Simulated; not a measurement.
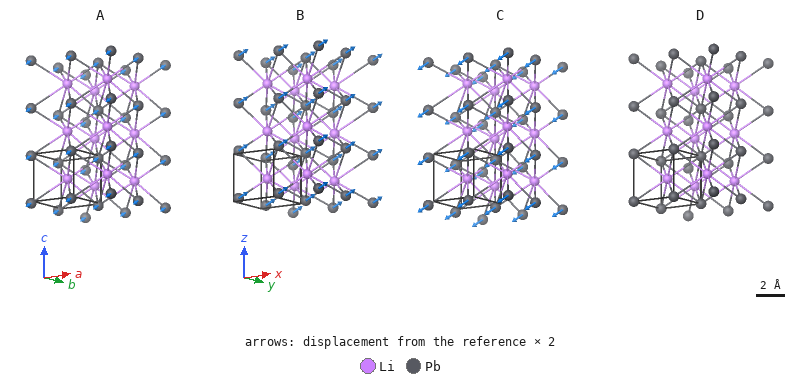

Energy scan for solid LiPb (Pm-3m), in which the whole Pb sublattice is shifted rigidly, along Cartesian [1 1 1], all else fixed. The picture is a ball-and-stick view of the cell of the calculation, repeated 2 × 2 × 3 with one cell outlined, seen from a free direction. Blue arrows: displacements from the reference.

Computed with an electronic-structure code, DFT r2SCAN, scalar-relativistic, plane waves, PAW. (plane-wave cutoff 500 eV; k-point mesh 14 × 14 × 14; occupations gaussian; smearing width 0.15 eV; no spin polarisation). Energies (free energies at the smearing named) are counted from the cell as listed in its source, which wasn't relaxed.

### Order these geometries by energy, lowest first.

Lowest first: D (the displacement 0.00 Å, 0.0 meV/cell), A (the displacement −0.25 Å, 50.7 meV/cell), B (the displacement 0.4375 Å, 168.6 meV/cell), C (the displacement −0.50 Å, 228.8 meV/cell). Over the whole scan: the lowest computed point lies at the displacement 0.00 Å (0.0 meV/cell). A fit over the points gives a curvature at zero of about 1.6 eV/Å² per cell. The well is symmetric. At the highest point the shortest interatomic distance is 2.55 Å, against 3.05 Å in the reference. The distortion takes the space group from Pm-3m to R3m.

Time and hardware: 9 of the runs behind this (r2SCAN single point; inputs of 2 atoms) took 14 to 42 s of wall time each (median 41 s), on one thread of Arm Neoverse V1. Launch command: `dft run input.yaml --threads 1 --pin off --max-ram 2560MiB --backend cpu --events-out ev --progress --plain --runs-dir out`. The hosts were shared with other jobs. The program was a development build.
